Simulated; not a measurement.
Consider Sc$_{3}$IrC$_{4}$.

Space group Immm. Spin-orbit coupling, left out here, splits and shifts the levels of such heavy elements, by tenths of an eV up to several eV. The cell comes from a database of computed structures, not from a measurement.

```
Sc Ir C
1.0
     3.45704    0.00000    0.00000
     0.00000    4.43788    0.00000
     0.00000    0.00000   12.22009
Sc Ir C
6 2 8
Direct
  0.00000 0.00000 0.50000
  0.50000 0.50000 0.00000
  0.50000 0.00000 0.80965
  0.00000 0.50000 0.30965
  0.00000 0.50000 0.69035
  0.50000 0.00000 0.19035
  0.50000 0.50000 0.50000
  0.00000 0.00000 0.00000
  0.00000 0.33661 0.87210
  0.50000 0.83661 0.37210
  0.50000 0.16339 0.62790
  0.00000 0.66339 0.12790
  0.50000 0.83661 0.62790
  0.00000 0.33661 0.12790
  0.00000 0.66339 0.87210
  0.50000 0.16339 0.37210
```

Computed with an electronic-structure code, DFT PBE, scalar-relativistic, plane waves, PAW.

> Which states lie at the band edges, or at the Fermi level if it is a metal?

The calculation finds no gap at the Fermi level.
The states at the Fermi level: Sc 3d (50 %), C 2p (30 %) and Ir 5d (20 %) by Löwdin projection on a minimal orbital set; in space C about 40 %, Sc about 35 % and Ir about 25 %.

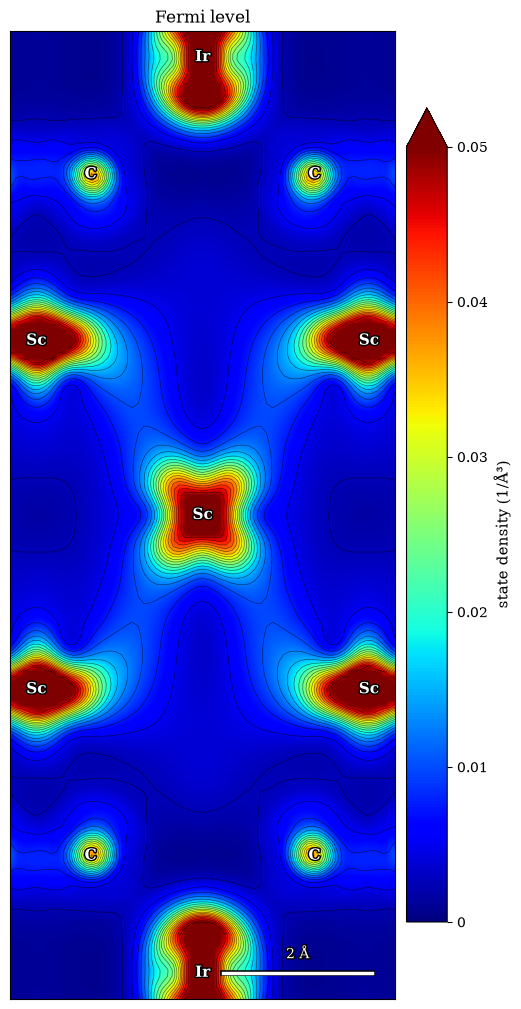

Computed densities of these states (window −0.25 to +0.25 eV about the Fermi level) on the (100) plane of the conventional cell.

In a PAW calculation such maps are meaningful between the atoms, not at the nuclei.

The run took 34 s on 2 threads of Arm Neoverse N1 (shared host), peak memory 0.69 GiB.
